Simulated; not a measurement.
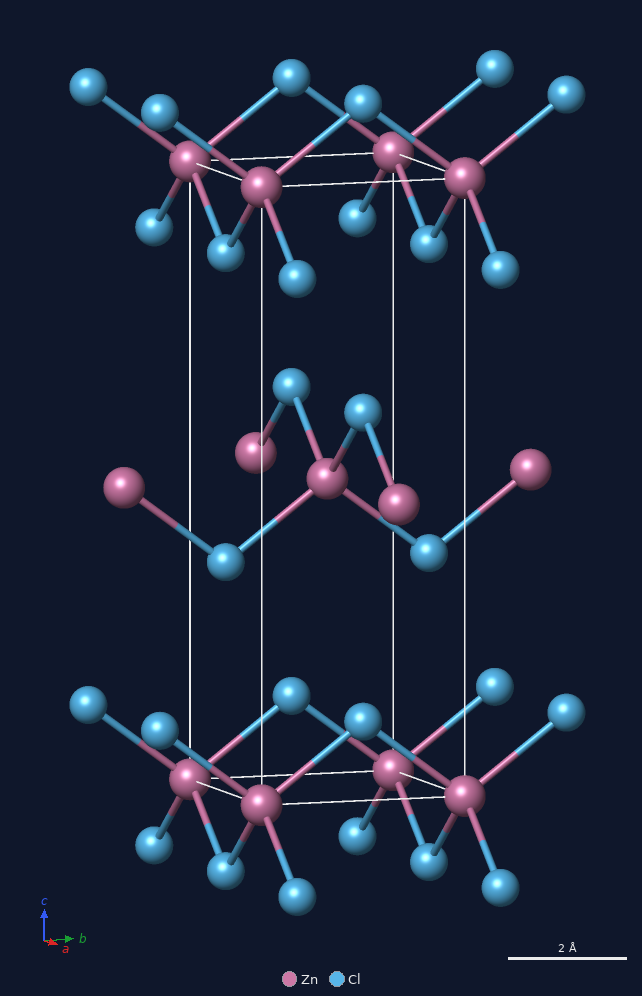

This ball-and-stick model is shown slightly off an axis. The frame is the conventional unit cell; atoms at its boundary are shown with their periodic copies. Atoms of adjacent cells appear where they bond to atoms in the box.

ZnCl2, space group P4_2/nmc (No. 137), a = 3.657 Å, b = 3.657 Å, c = 10.575 Å, α = 90.00°, β = 90.00°, γ = 90.00°. The cell started as a structure based on an entry of the Crystallography Open Database. Earlier steps of the study, as a rule a relaxation of our own, may have changed the cell and positions, so they can lie some per cent off the listed ones. A calculation with the program used it as input.

This one geometry was computed with an electronic-structure code (DFT, plane waves, PAW) at three levels of theory: PBE, HSE06 and r2SCAN.

Which level gives the highest pressure at this volume, and what does that say about its equilibrium volume?

Highest: PBE (2.7 GPa), which points to the largest equilibrium volume. Lowest, with the smallest volume: r2SCAN (0.8 GPa). Levels within 0.5 GPa of each other can't be told apart.

How does the band gap change with the level of theory?

PBE: a gap of 3.87 eV, direct; r2SCAN: a gap of 4.48 eV, direct; HSE06: a gap of 5.41 eV, direct.

Collect the results in a table.

| level | cutoff (eV) | k-mesh of the run's cell | gap (eV) | pressure (GPa) |
| --- | --- | --- | --- | --- |
| PBE | 420 | 8×8×4 | 3.87 | 2.7 |
| HSE06 | 420 | 4×4×2 | 5.41 | 2.0 |
| r2SCAN | 500 | 8×8×4 | 4.48 | 0.8 |

Gaps are taken on the k-mesh, the band path or extra points of each run.

Wall times with 6 atoms in the input: PBE single point, 3.4 s; r2SCAN single point, 8.3 s; HSE06 single point, 42 s. They ran on 4 threads of Arm Neoverse V2. Launch command: `dft run input.yaml --threads 4 --pin off --max-ram 4608MiB --backend cpu --events-out ev --progress --plain --runs-dir out`. The times give a sense of scale, and aren't a controlled comparison. The hosts were shared, and the program was a development build.
